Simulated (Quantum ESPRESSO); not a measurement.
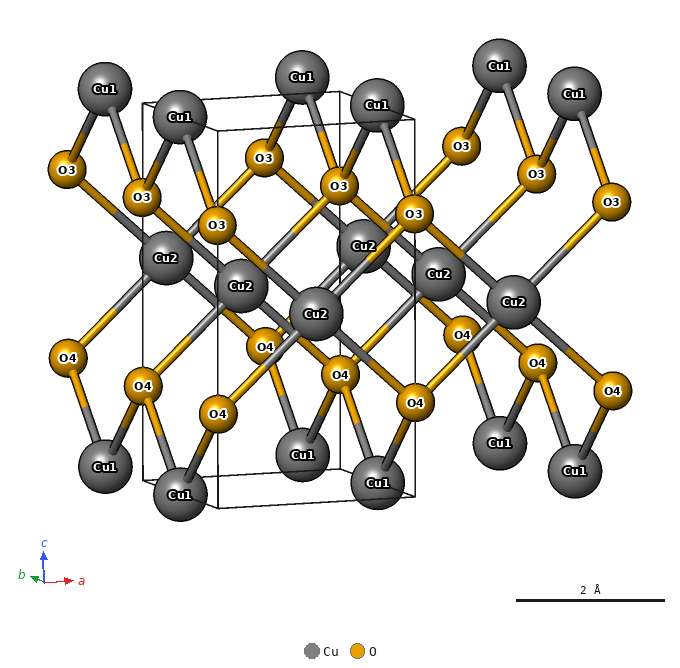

The structure (ball-and-stick view of the cell of the calculation, repeated 2 × 2 × 1, seen slightly off an axis; atoms are numbered from 1 in the order of the input). An atom can appear more than once, as a periodic image.

Electronic-structure run, with input and output: CuO

CuO (4 atoms in the cell), computed with Kohn-Sham DFT of a periodic cell, PBEsol, GBRV 1.5 PBEsol, no spin polarisation (Quantum ESPRESSO 7.5).

The structure derives from a Materials Project entry.

**Input file**
```
&CONTROL
  calculation = 'scf'
  prefix = 'pwscf'
  outdir = './tmp'
  pseudo_dir = './pseudo'
  tprnfor = .true.
  tstress = .true.
  disk_io = 'low'
/
&SYSTEM
  ibrav = 0
  celldm(1) = 8
  nat = 4
  ntyp = 2
  ecutwfc = 56
  ecutrho = 448
  nbnd = 34
  occupations = 'smearing'
  smearing = 'fd'
  degauss = 0.00367493
/
&ELECTRONS
  conv_thr = 8d-10
  electron_maxstep = 120
  mixing_beta = 0.5
/
ATOMIC_SPECIES
Cu    63.5460 cu_pbesol_v1.2.uspp.F.UPF
O     15.9990 o_pbesol_v1.2.uspp.F.UPF
CELL_PARAMETERS alat
  0.6801835246709   0.0000000000000   0.0000000000000
  0.0092296014442   0.6801312065874   0.0000000000000
  0.0041326860689   0.0040735174448   1.2227329268788
ATOMIC_POSITIONS crystal
Cu     0.0000000000    0.5000000000    0.0000000000
Cu     0.5000000000    0.0000000000    0.5000000000
O      0.9984239700    0.0016717800    0.7498871000
O      0.0015760300    0.9983282200    0.2501129000
K_POINTS automatic
9 9 5 0 0 0
```

**File bands.in**
```
&CONTROL
  calculation = 'bands'
  prefix = 'pwscf'
  outdir = './tmp'
  pseudo_dir = './pseudo'
  disk_io = 'low'
  verbosity = 'high'
/
&SYSTEM
  ibrav = 0
  celldm(1) = 8
  nat = 4
  ntyp = 2
  ecutwfc = 56
  ecutrho = 448
  nbnd = 34
  occupations = 'smearing'
  smearing = 'fd'
  degauss = 0.00367493
/
&ELECTRONS
  conv_thr = 1d-08
  electron_maxstep = 120
  mixing_beta = 0.5
  diago_full_acc = .true.
  startingwfc = 'random'
/
ATOMIC_SPECIES
Cu    63.5460 cu_pbesol_v1.2.uspp.F.UPF
O     15.9990 o_pbesol_v1.2.uspp.F.UPF
CELL_PARAMETERS alat
  0.6801835246709   0.0000000000000   0.0000000000000
  0.0092296014442   0.6801312065874   0.0000000000000
  0.0041326860689   0.0040735174448   1.2227329268788
ATOMIC_POSITIONS crystal
Cu     0.0000000000    0.5000000000    0.0000000000
Cu     0.5000000000    0.0000000000    0.5000000000
O      0.9984239700    0.0016717800    0.7498871000
O      0.0015760300    0.9983282200    0.2501129000
K_POINTS crystal
60
 0.0000000000  0.0000000000  0.0000000000 1
 0.0555555556  0.0555555556  0.0000000000 1
 0.1111111111  0.1111111111  0.0000000000 1
 0.1666666667  0.1666666667  0.0000000000 1
 0.2222222222  0.2222222222  0.0000000000 1
 0.2777777778  0.2777777778  0.0000000000 1
 0.3333333333  0.3333333333  0.0000000000 1
 0.3888888889  0.3888888889  0.0000000000 1
 0.4444444444  0.4444444444  0.0000000000 1
 0.5000000000  0.5000000000  0.0000000000 1
 0.5003093515  0.5003093515  0.1646738522 1
 0.5006187031  0.5006187031  0.3293477045 1
 0.5009280546  0.5009280546  0.4940215567 1
 0.5000000000  0.5000000000  0.5000000000 1
 0.5075950467  0.4924049533  0.5000000000 1
 0.4924049533 -0.4924049533  0.5000000000 1
 0.4376932918 -0.4376932918  0.5000000000 1
 0.3829816303 -0.3829816303  0.5000000000 1
 0.3282699688 -0.3282699688  0.5000000000 1
 0.2735583074 -0.2735583074  0.5000000000 1
 0.2188466459 -0.2188466459  0.5000000000 1
 0.1641349844 -0.1641349844  0.5000000000 1
 0.1094233229 -0.1094233229  0.5000000000 1
 0.0547116615 -0.0547116615  0.5000000000 1
 0.0000000000  0.0000000000  0.5000000000 1
 0.0554524384  0.0554524384  0.5006642715 1
 0.1109048768  0.1109048768  0.5013285430 1
 0.1663573151  0.1663573151  0.5019928144 1
 0.2218097535  0.2218097535  0.5026570859 1
 0.2772621919  0.2772621919  0.5033213574 1
 0.3327146303  0.3327146303  0.5039856289 1
 0.3881670687  0.3881670687  0.5046499004 1
 0.4436195070  0.4436195070  0.5053141718 1
 0.4990719454  0.4990719454  0.5059784433 1
 0.5000000000  0.5000000000  0.0000000000 1
 0.5066808622  0.4933191378  0.0000000000 1
 0.4933191378 -0.4933191378  0.0000000000 1
 0.4385059003 -0.4385059003  0.0000000000 1
 0.3836926628 -0.3836926628  0.0000000000 1
 0.3288794252 -0.3288794252  0.0000000000 1
 0.2740661877 -0.2740661877  0.0000000000 1
 0.2192529502 -0.2192529502  0.0000000000 1
 0.1644397126 -0.1644397126  0.0000000000 1
 0.1096264751 -0.1096264751  0.0000000000 1
 0.0548132375 -0.0548132375  0.0000000000 1
 0.0000000000  0.0000000000  0.0000000000 1
 0.0833333333  0.0000000000  0.0000000000 1
 0.1666666667  0.0000000000  0.0000000000 1
 0.2500000000  0.0000000000  0.0000000000 1
 0.3333333333  0.0000000000  0.0000000000 1
 0.4166666667  0.0000000000  0.0000000000 1
 0.5000000000  0.0000000000  0.0000000000 1
 0.5000000000  0.0000000000  0.5000000000 1
 0.4285714286  0.0000000000  0.4285714286 1
 0.3571428571  0.0000000000  0.3571428571 1
 0.2857142857  0.0000000000  0.2857142857 1
 0.2142857143  0.0000000000  0.2142857143 1
 0.1428571429  0.0000000000  0.1428571429 1
 0.0714285714  0.0000000000  0.0714285714 1
 0.0000000000  0.0000000000  0.0000000000 1
```

Run on 2 threads of Intel Xeon (Sapphire Rapids), 192 GiB of memory available, shared host.

Launched with:
```bash
OMP_NUM_THREADS=1 mpirun -n 2 pw.x -nk 2 -in pw.in > pw.out
OMP_NUM_THREADS=1 mpirun -n 2 pw.x -nk 2 -in bands.in > bands.out
```

**The program's output**
```
This program is part of the open-source Quantum ESPRESSO suite
     for quantum simulation of materials; please cite
         "P. Giannozzi et al., J. Phys.:Condens. Matter 21 395502 (2009);
         "P. Giannozzi et al., J. Phys.:Condens. Matter 29 465901 (2017);
         "P. Giannozzi et al., J. Chem. Phys. 152 154105 (2020);
          URL
     in publications or presentations arising from this work. More details at

     Message from routine setup:
     using ibrav=0 with symmetry is DISCOURAGED, use correct ibrav instead

     K-points division:     npool     =       2
     Subspace diagonalization in iterative solution of the eigenvalue problem:
     a serial algorithm will be used

     G-vector sticks info
     --------------------
     sticks:   dense  smooth     PW     G-vecs:    dense   smooth      PW
     Sum        1063     525    161                46397    16359    2755

     Using Slab Decomposition

     bravais-lattice index     =            0
     lattice parameter (alat)  =       8.0000  a.u.
     unit-cell volume          =     289.6146 (a.u.)^3
     number of atoms/cell      =            4
     number of atomic types    =            2
     number of electrons       =        50.00
     number of Kohn-Sham states=           34
     kinetic-energy cutoff     =      56.0000  Ry
     charge density cutoff     =     448.0000  Ry
     scf convergence threshold =      8.0E-10
     mixing beta               =       0.5000
     number of iterations used =            8  plain     mixing
     Exchange-correlation= SLA  PW   PSX  PSC
                           (   1   4  10   8   0   0   0)

     celldm(1)=   8.000000  celldm(2)=   0.000000  celldm(3)=   0.000000
     celldm(4)=   0.000000  celldm(5)=   0.000000  celldm(6)=   0.000000

     crystal axes: (cart. coord. in units of alat)
               a(1) = (   0.680184   0.000000   0.000000 )
               a(2) = (   0.009230   0.680131   0.000000 )
               a(3) = (   0.004133   0.004074   1.222733 )

     reciprocal axes: (cart. coord. in units 2 pi/alat)
               b(1) = (  1.470191 -0.019951 -0.004903 )
               b(2) = (  0.000000  1.470305 -0.004898 )
               b(3) = (  0.000000  0.000000  0.817840 )

     PseudoPot. # 1 for Cu read from file:
     cu_pbesol_v1.2.uspp.F.UPF
     Pseudo is Ultrasoft + core correction, Zval = 19.0
     Generated by new atomic code, or converted to UPF format
     Using radial grid of  867 points,  6 beta functions with:
                l(1) =   0
                l(2) =   0
                l(3) =   1
                l(4) =   1
                l(5) =   2
                l(6) =   2
     Q(r) pseudized with  8 coefficients,  rinner =    1.150   1.150   1.150
                                                       1.150   1.150

     PseudoPot. # 2 for O  read from file:
     o_pbesol_v1.2.uspp.F.UPF
     Pseudo is Ultrasoft + core correction, Zval =  6.0
     Generated by new atomic code, or converted to UPF format
     Using radial grid of  737 points,  5 beta functions with:
                l(1) =   0
                l(2) =   0
                l(3) =   1
                l(4) =   1
                l(5) =   2
     Q(r) pseudized with  8 coefficients,  rinner =    0.900   0.900   0.900
                                                       0.900   0.900

     atomic species   valence    mass     pseudopotential
     Cu               19.00    63.54600     Cu( 1.00)
     O                 6.00    15.99900     O ( 1.00)

      2 Sym. Ops., with inversion, found

   Cartesian axes

     site n.     atom                  positions (alat units)
         1        Cu     tau(   1) = (   0.0046148   0.3400656   0.0000000  )
         2        Cu     tau(   2) = (   0.3421581   0.0020368   0.6113665  )
         3        O      tau(   3) = (   0.6822260   0.0041917   0.9169116  )
         4        O      tau(   4) = (   0.0113198   0.6800130   0.3058213  )

     number of k points=   203  Fermi-Dirac smearing, width (Ry)=  0.0037

     Number of k-points >= 100: set verbosity='high' to print them.

     Dense  grid:    46397 G-vectors     FFT dimensions: (  40,  40,  72)

     Smooth grid:    16359 G-vectors     FFT dimensions: (  25,  25,  48)

     Check: negative core charge=   -0.000002

     Initial potential from superposition of free atoms

     starting charge      48.0000, renormalised to      50.0000
     Starting wfcs are   34 randomized atomic wfcs

     Self-consistent Calculation

     iteration #  1     ecut=    56.00 Ry     beta= 0.50
     Davidson diagonalization with overlap
     ethr =  1.00E-02,  avg # of iterations =  4.4

     total energy              =    -868.35324456 Ry
     estimated scf accuracy    <       5.53439268 Ry

     iteration #  2     ecut=    56.00 Ry     beta= 0.50
     Davidson diagonalization with overlap
     ethr =  1.00E-02,  avg # of iterations =  3.0

     total energy              =    -870.38282284 Ry
     estimated scf accuracy    <      10.10219212 Ry

     iteration #  3     ecut=    56.00 Ry     beta= 0.50
     Davidson diagonalization with overlap
     ethr =  1.00E-02,  avg # of iterations =  2.0

     total energy              =    -871.32784109 Ry
     estimated scf accuracy    <       0.47165856 Ry

     iteration #  4     ecut=    56.00 Ry     beta= 0.50
     Davidson diagonalization with overlap
     ethr =  9.43E-04,  avg # of iterations =  2.1

     total energy              =    -871.37304234 Ry
     estimated scf accuracy    <       0.06169520 Ry

     iteration #  5     ecut=    56.00 Ry     beta= 0.50
     Davidson diagonalization with overlap
     ethr =  1.23E-04,  avg # of iterations =  2.2

     total energy              =    -871.36959003 Ry
     estimated scf accuracy    <       0.03650802 Ry

     iteration #  6     ecut=    56.00 Ry     beta= 0.50
     Davidson diagonalization with overlap
     ethr =  7.30E-05,  avg # of iterations =  1.5

     total energy              =    -871.36845876 Ry
     estimated scf accuracy    <       0.01442060 Ry

     iteration #  7     ecut=    56.00 Ry     beta= 0.50
     Davidson diagonalization with overlap
     ethr =  2.88E-05,  avg # of iterations =  2.1

     total energy              =    -871.36731896 Ry
     estimated scf accuracy    <       0.00729574 Ry

     iteration #  8     ecut=    56.00 Ry     beta= 0.50
     Davidson diagonalization with overlap
     ethr =  1.46E-05,  avg # of iterations =  2.4

     total energy              =    -871.36788569 Ry
     estimated scf accuracy    <       0.00036056 Ry

     iteration #  9     ecut=    56.00 Ry     beta= 0.50
     Davidson diagonalization with overlap
     ethr =  7.21E-07,  avg # of iterations =  3.9

     total energy              =    -871.36800871 Ry
     estimated scf accuracy    <       0.00109505 Ry

     iteration # 10     ecut=    56.00 Ry     beta= 0.50
     Davidson diagonalization with overlap
     ethr =  7.21E-07,  avg # of iterations =  1.7

     total energy              =    -871.36800503 Ry
     estimated scf accuracy    <       0.00021761 Ry

     iteration # 11     ecut=    56.00 Ry     beta= 0.50
     Davidson diagonalization with overlap
     ethr =  4.35E-07,  avg # of iterations =  2.0

     total energy              =    -871.36802058 Ry
     estimated scf accuracy    <       0.00001746 Ry

     iteration # 12     ecut=    56.00 Ry     beta= 0.50
     Davidson diagonalization with overlap
     ethr =  3.49E-08,  avg # of iterations =  2.1

     total energy              =    -871.36802296 Ry
     estimated scf accuracy    <       0.00000146 Ry

     iteration # 13     ecut=    56.00 Ry     beta= 0.50
     Davidson diagonalization with overlap
     ethr =  2.92E-09,  avg # of iterations =  2.2

     total energy              =    -871.36802304 Ry
     estimated scf accuracy    <       0.00000027 Ry

     iteration # 14     ecut=    56.00 Ry     beta= 0.50
     Davidson diagonalization with overlap
     ethr =  5.35E-10,  avg # of iterations =  2.0

     total energy              =    -871.36802308 Ry
     estimated scf accuracy    <          5.4E-09 Ry

     iteration # 15     ecut=    56.00 Ry     beta= 0.50
     Davidson diagonalization with overlap
     ethr =  1.09E-11,  avg # of iterations =  3.2

     End of self-consistent calculation

     Number of k-points >= 100: set verbosity='high' to print the bands.

     the Fermi energy is    10.9151 ev

!    total energy              =    -871.36802308 Ry
     estimated scf accuracy    <          7.4E-10 Ry
     smearing contrib. (-TS)   =      -0.00141248 Ry
     internal energy E=F+TS    =    -871.36661060 Ry

     The total energy is F=E-TS. E is the sum of the following terms:
     one-electron contribution =    -646.95458834 Ry
     hartree contribution      =     348.40234312 Ry
     xc contribution           =     -90.97943519 Ry
     ewald contribution        =    -481.83493019 Ry

     convergence has been achieved in  15 iterations

     Forces acting on atoms (cartesian axes, Ry/au):

     atom    1 type  1   force =     0.00000000    0.00000000    0.00000000
     atom    2 type  1   force =     0.00000000    0.00000000    0.00000000
     atom    3 type  2   force =     0.00018896   -0.00024721    0.00037136
     atom    4 type  2   force =    -0.00018896    0.00024721   -0.00037136

     Total force =     0.000685     Total SCF correction =     0.000012

     Computing stress (Cartesian axis) and pressure

          total   stress  (Ry/bohr**3)                   (kbar)     P=      -13.82
  -0.00001412  -0.00000567  -0.00000070           -2.08       -0.83       -0.10
  -0.00000567  -0.00001700   0.00000016           -0.83       -2.50        0.02
  -0.00000070   0.00000016  -0.00025074           -0.10        0.02      -36.89

=------------------------------------------------------------------------------=
   JOB DONE.
=------------------------------------------------------------------------------=
```

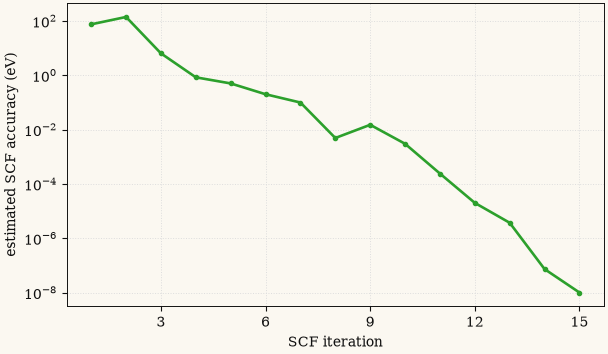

Convergence of the self-consistent field: estimated SCF accuracy against the iteration. The field takes 15 iterations in all.

**Key numbers**

- outcome: converged
- space group (tolerance 0.01 Å): C2/c (15)
- electrons treated: 50
- free energy: −11855.5659 eV
- Fermi energy: 10.915 eV
- gap on the k-point mesh: none (metallic)
- pressure: −1.38 GPa
- largest force (length of the vector): 0.012 eV/Å
- wall time: 3.1 min (CPU time 6.2 min)
- peak memory: 0.5 GiB

**Notes**

The run has no spin polarisation, so a magnetic state may lie lower.
